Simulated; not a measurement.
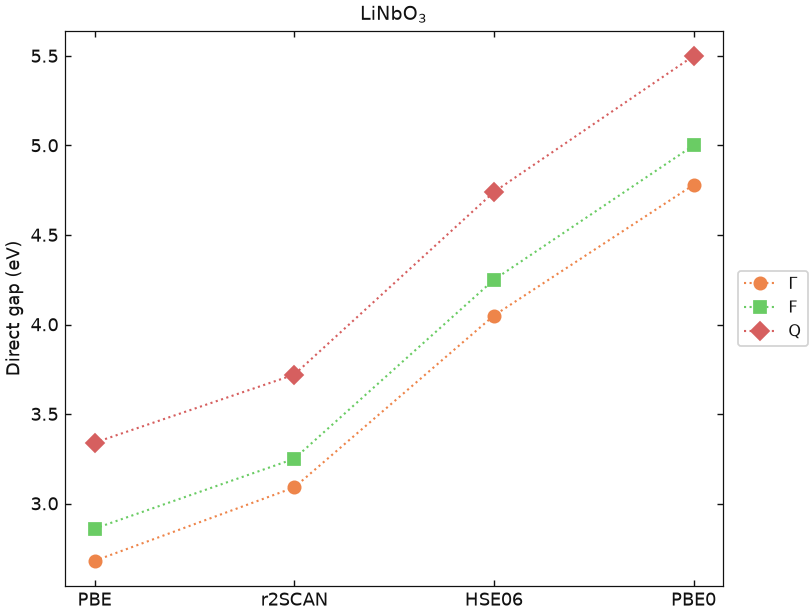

Direct gap at each named k point, by several methods on one cell of LiNbO₃, space group R-3c (No. 167), 10 atoms in the primitive cell, relaxed with r2SCAN; a = 5.184 Å, c = 13.689 Å (hexagonal axes). All runs are without spin-orbit coupling and carry no moments. In reduced coordinates of the cell that was run, F is (0.5, 0.5, 0) and Q is (0.631, 0.369, 0). The cell is at 4 GPa in PBE. The smallest gap is indirect or lies off these points.

> Does HSE06 open these direct gaps by one amount over PBE?

The shifts are +1.37 eV at Γ, +1.39 eV at F and +1.40 eV at Q, and at points that aren't plotted +1.51 eV (L), +1.52 eV (Z) and +1.42 eV (B): over the named points that both runs hold, a spread of 0.15 eV on a mean of 1.43 eV, so one shift describes them well.

> How do the methods rank at Γ?

From low to high: PBE 2.68, r2SCAN 3.09, HSE06 4.05, PBE0 4.78 eV.

```
method  program  Γ (eV)  F (eV)  Q (eV)
   PBE  unnamed    2.68    2.86    3.34
r2SCAN  unnamed    3.09    3.25    3.72
 HSE06  unnamed    4.05    4.25    4.74
  PBE0  unnamed    4.78    5.00    5.50
```

Settings. PBE: built-in PAW set, 6×6×6 k mesh, 420 eV cutoff, Fermi-Dirac smearing of 0.02 eV. r2SCAN: built-in PAW set, 6×6×6 k mesh, 500 eV cutoff, fixed occupations. HSE06: built-in PAW set, 4×4×4 k mesh, 420 eV cutoff, fixed occupations. PBE0: built-in PAW set, 4×4×4 k mesh, 420 eV cutoff, fixed occupations.

The cell comes from a database of computed structures, and whether it is the stable form of this composition wasn't checked. r2SCAN, HSE06 and PBE0: the PAW data sets were made with another functional. LDA, GGA and most meta-GGA functionals understate gaps. HSE06 and PBE0: the k mesh is thin for exact exchange. Over all k points computed the smallest gap is 2.58 eV in PBE, 2.97 eV in r2SCAN, 3.94 eV in HSE06 and 4.68 eV in PBE0. In reduced coordinates of the cell that was run, L is (0.5, 0, 0), Z is (0.5, 0.5, 0.5) and B is (0.762, 0.5, 0.238).

Wall times with 10 atoms in the input: PBE band structure, 3.9 s; r2SCAN single point, 5.5 s; PBE0 single point, 84 s; HSE06 single point, 89 s. They ran on 4 threads of Arm Neoverse V2. Launch command: `dft run input.yaml --threads 4 --pin off --max-ram 6451MiB --backend cpu --events-out ev --progress --plain --runs-dir out`. This isn't a like-for-like benchmark. The hosts were shared, and the program was a development build.
